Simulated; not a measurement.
```
Co Al Ga N
1.0
     0.00000    5.49445   -5.14278
     4.75833   -2.74722   -5.14278
    -4.75833   -2.74722   -5.14278
Co Al Ga N
1 8 9 18
Direct
  0.00039 0.00039 0.00039
  0.33437 0.66698 0.99986
  0.99986 0.33437 0.66698
  0.66698 0.33437 0.99986
  0.33437 0.99986 0.66698
  0.99986 0.66698 0.33437
  0.66674 0.66674 0.66674
  0.33323 0.33323 0.33323
  0.66698 0.99986 0.33437
  0.94440 0.27977 0.27977
  0.27977 0.94440 0.27977
  0.94511 0.61188 0.94511
  0.61185 0.61185 0.27877
  0.27977 0.27977 0.94440
  0.94511 0.94511 0.61188
  0.61188 0.94511 0.94511
  0.27877 0.61185 0.61185
  0.61185 0.27877 0.61185
  0.07363 0.40773 0.40773
  0.40773 0.07363 0.40773
  0.07572 0.73363 0.07572
  0.74032 0.74032 0.40733
  0.40773 0.40773 0.07363
  0.07572 0.07572 0.73363
  0.73363 0.07572 0.07572
  0.40733 0.74032 0.74032
  0.74032 0.40733 0.74032
  0.12659 0.12659 0.12659
  0.45725 0.79036 0.12403
  0.12403 0.45725 0.79036
  0.79036 0.45725 0.12403
  0.45725 0.12403 0.79036
  0.12403 0.79036 0.45725
  0.79037 0.79037 0.79037
  0.45709 0.45709 0.45709
  0.79036 0.12403 0.45725
```

Spin-polarised.

Method: DFT PBE, scalar-relativistic, plane waves, PAW.

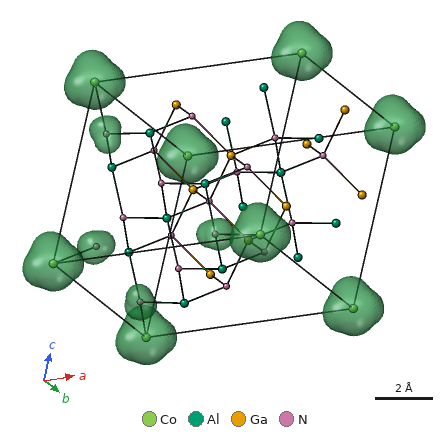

Al$_{8}$Ga$_{9}$CoN$_{18}$ (cell with a defect). Isosurface of the magnetisation density (up minus down) at +0.06 e/Å³ (green), seen at an oblique angle. Sticks mark near contacts.

Core electrons are frozen (PAW), and the valence fields are smoothed inside the atomic spheres.

### Which atoms carry the moments, and with what signs?

The largest spin moments sit on Co: +2.5 μB in one cell of 36 atoms, with smaller moments on other sites: N (up to +0.18 μB): a single local moment. The cell of the calculation (36 atoms) carries 4.0 μB of net spin moment.

A run of the PBE relaxation behind this (36 atoms in its input) needed 99 s of wall time on 4 threads of Arm Neoverse V1, with a peak memory of 1.5 GiB. Command: `dft run input.yaml --threads 4 --pin off --max-ram 6144MiB --backend cpu --events-out ev --progress --plain --runs-dir out`. The host was shared, and the program was a development build.
